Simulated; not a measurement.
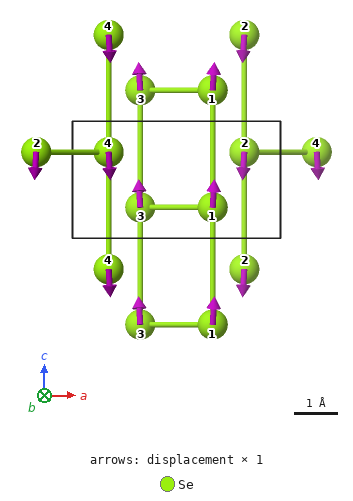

A relaxation of solid Se (built on the database_18 type) (coarse preliminary run). The starting structure is drawn; purple arrows show the displacements (the part carried along by the change of the cell is left out), at their true length.

A ball-and-stick model of the cell of the calculation, seen along the b axis.

Case: structure listed in a database for this formula (P2_12_12, No. 18).

All numbers below come from DFT PBEsol, scalar-relativistic, plane waves, PAW. Settings: plane-wave cutoff 420 eV; k-point mesh 4 × 2 × 6; occupations gaussian; smearing width 0.1 eV; no spin polarisation; cell and atoms relaxed; force threshold 0.04 eV/Å; at most 70 steps.

Q: What happened in the run?

A: The largest moves relative to the cell, 0.67 Å, are those of Se1, Se2, Se3 and Se4. Se1 goes roughly along +c. The drawn cell changes as follows: a 4.868 → 4.207 Å (−13.6 %), b 7.909 → 7.908 Å (0.0 %), c 2.740 → 2.819 Å (+2.9 %); the volume changes by −11.1 %. Some distances before and after: Se1–Se4 3.648 → 3.044 Å, Se1–Se3 3.538 → 3.188 Å, Se1–Se1 2.740 → 2.819 Å, Se1–Se3 (another image) 2.307 → 2.338 Å. The space group (tolerance 0.01 Å) goes from P2_12_12 (No. 18) to Pbam (No. 55). The energy falls by 67.3 meV per atom in 11 accepted moves (14 points after the start). Largest force component: 0.49 eV/Å at the start, 0.0038 eV/Å at the end. Pressure: −1.00 GPa at the start and 0.00 GPa at the end. The line search rejected the trial steps at points 11, 12 of the run, counted from 0. The SCF was repeated once at an unchanged geometry on a basis and grid sized afresh for the cell, which shifted the energy by 0.2 meV per atom at most.

Limits of the set-up: the k-point mesh is coarse for a cell with partly filled bands.

Timing: the PBEsol cell relaxation behind this (4 atoms in its input) took 49 s of wall time on one thread (processor not recorded). The program was a development build.
